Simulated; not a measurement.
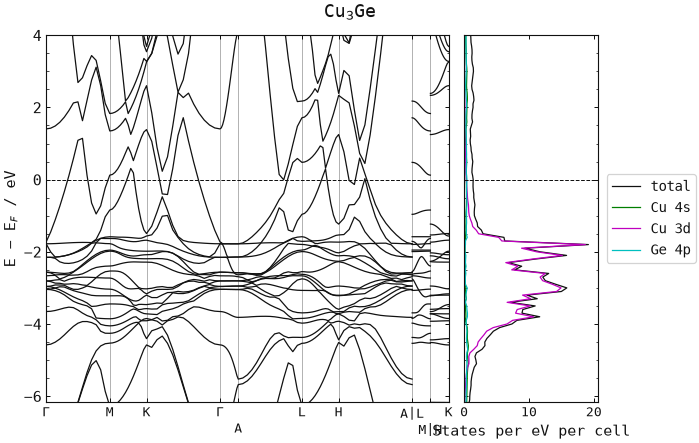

What does this figure show?

Band structure and density of states of Cu$_{3}$Ge, space group P-6m2, 4 atoms in the cell. Method: DFT LDA, scalar-relativistic, plane waves, PAW, no spin polarisation, 18×18×6 k mesh, 420 eV cutoff, Gaussian smearing of 0.1 eV. Energies are counted from the Fermi level. The partial curves are projected on Löwdin-orthogonalised atomic shells; they sum to less than the total at higher energies, where shells without a projector contribute.

A metal: bands cross the Fermi level along this path. Bands cross the Fermi level on Γ–M, M–K, K–Γ, A–L, L–H and H–A, and not on Γ–A, L–M and H–K. At H the nearest levels lie 1.23 eV below and 1.25 eV above the Fermi level. The density of states at the Fermi level is about 1.3 per eV and cell (mean within 0.25 eV), or 0.33 per atom.

The cell is at −11 GPa in this functional.

Timing: the LDA single point behind this (4 atoms in its input) needed 2.3 min on one thread (processor not recorded). The command was `dft run input.yaml --threads 1 --pin off --max-ram 2560MiB --backend cpu --events-out ev --progress --plain --runs-dir out`. The program was a development build.
